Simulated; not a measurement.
## Electronic structure of Li$_{3}$TaO$_{4}$ in real space

```
Li Ta O
1.0
     4.08453    0.00000    0.00000
     0.00000    4.08453    0.00000
     0.00000    0.00000    8.50592
Li Ta O
6 2 8
Cartesian
  0.0000 0.0000 4.2530
  2.0423 2.0423 0.0000
  2.0423 0.0000 2.1265
  0.0000 2.0423 6.3794
  0.0000 2.0423 2.1265
  2.0423 0.0000 6.3794
  0.0000 0.0000 0.0000
  2.0423 2.0423 4.2530
  2.0423 0.0000 0.0000
  0.0000 2.0423 4.2530
  0.0000 0.0000 6.5858
  2.0423 2.0423 2.3328
  0.0000 2.0423 0.0000
  2.0423 0.0000 4.2530
  0.0000 0.0000 1.9201
  2.0423 2.0423 6.1731
```

Space group I4/mmm; a cell that goes back to a database of computed crystals (as listed there, or changed since), not necessarily the ambient phase.

Method: DFT PBEsol, scalar-relativistic, plane waves, PAW.

Core electrons are frozen (PAW), and the valence fields are smoothed inside the atomic spheres.

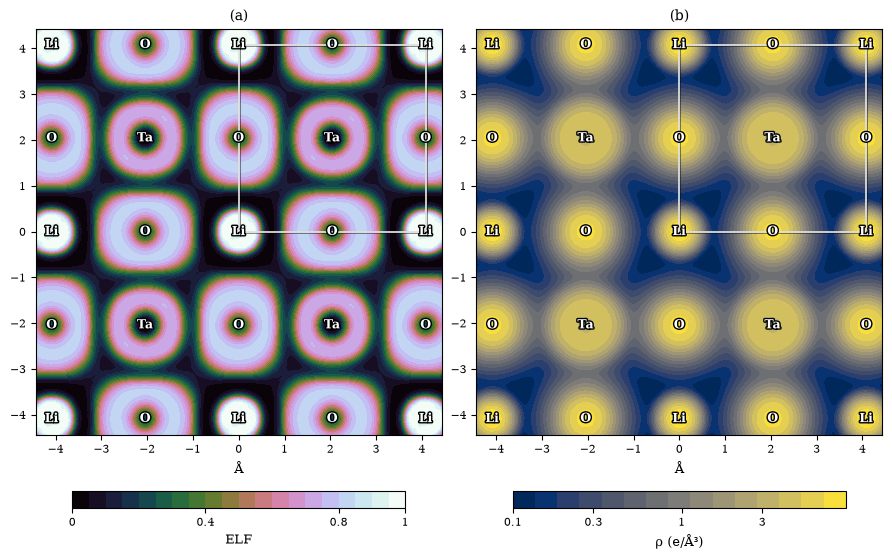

Figure 1. (a) ELF; (b) valence charge density (pseudo) on the (001) plane of the conventional cell.

Q: Interpret the plot.

A: The plane passes through Li, Ta and O nuclei.
Li–O (2.04 Å): ρ is about 0.3 e/Å³ halfway; the ELF peaks at about 0.80 in the valence shell of O, 0.6 Å from its nucleus, and falls to about 0.05 next to Li: a closed-shell, largely ionic contact.
Ta–O (2.04 Å): the density is about 0.76 e/Å³ at the midpoint; the ELF peaks at about 0.80 in the valence shell of O, 0.6 Å from its nucleus, and drops to about 0.20 between the two atoms: no localised pair shows between them.
Between the atoms the lowest density in this plane is 0.1 e/Å³.
The features right at Li and Ta lie inside the PAW spheres, where the map follows smoothed inner orbitals and isn't to be read closely.

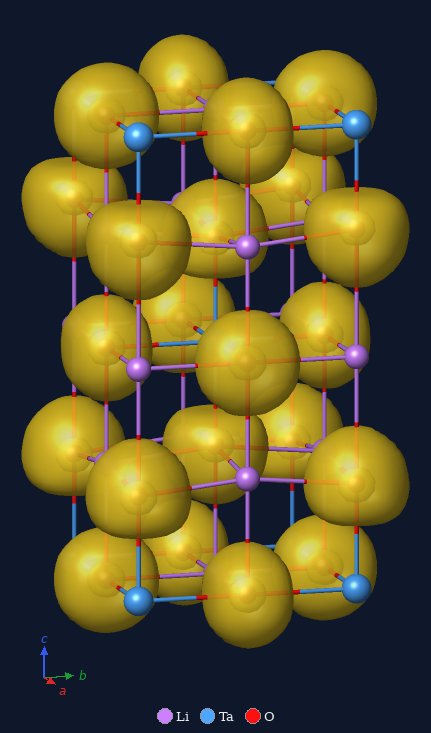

Figure 2. Isosurface of the electron localisation function at 0.65 (yellow), seen slightly off an axis. Core shells and regions of very low density are left out. Sticks mark near contacts.

Q: Describe the localisation domains.

A: The ELF exceeds this value in eight regions wrapped around O (the valence shell of each), counted in one cell of 16 atoms. Any copies at cell faces, edges or corners count once. Profiles from the grid: Ta–O (1.92 Å): the ELF peaks at about 0.80 in the valence shell of O, 0.6 Å from its nucleus, and drops to about 0.25 between the two atoms; no shared electron pair shows on this line.

Q: Metal or insulator at this level of theory?

A: It is gapped, with a Kohn–Sham gap of 1.6 eV on the k-point mesh, an upper bound to the gap of this method.

Timing: a run of the PBEsol single point behind this (8 atoms in its input) took 8 s of wall time on 2 threads of Arm Neoverse V2, with a peak memory of 0.47 GiB. Launch command: `dft run input.yaml --threads 2 --pin off --max-ram 5120MiB --backend cpu --events-out ev --progress --plain --runs-dir out`. The host was shared with other jobs. The program was a development build.
